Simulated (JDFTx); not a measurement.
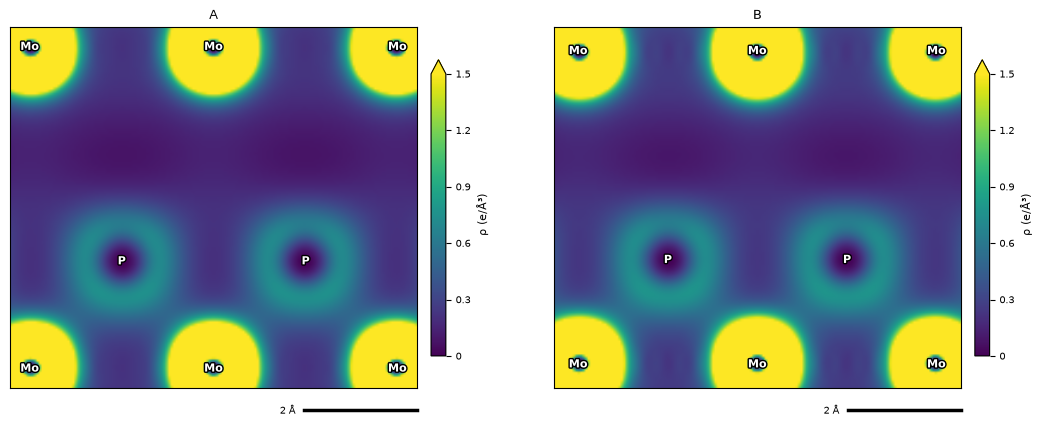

MoP. The valence charge density (pseudo) of two cells that differ in size, on the (110) plane of each (indices in the axes of the calculation cell), at one length scale and on one colour scale; one has 14.1 and the other 15.2 Å³ an atom.

Space group P-6m2.

The calculation used Kohn-Sham DFT of a periodic cell, PBEsol, PseudoDojo-SR-PBEsol-0.4.1-standard (JDFTx 1.7.0 (patched build)).

Core electrons are replaced by pseudopotentials, and the valence fields are smoothed inside the atomic spheres.

Q: Which is the denser cell? Describe the effect of the change.

A: Panel B is the smaller cell, by 8 % in volume. From the larger cell to the smaller, Mo–P goes from 2.50 to 2.43 Å, and the density at its midpoint from 0.5 to 0.56 e/Å³; the pressure goes from −15 to 1.1 GPa.

Timing: of two timed runs behind this (PBEsol equation of state; inputs of 2 atoms), the shorter took 54 s of wall time and the longer 55 s, on one thread of Intel Xeon 6975P-C (Granite Rapids). The hosts were shared, so the times are rough.
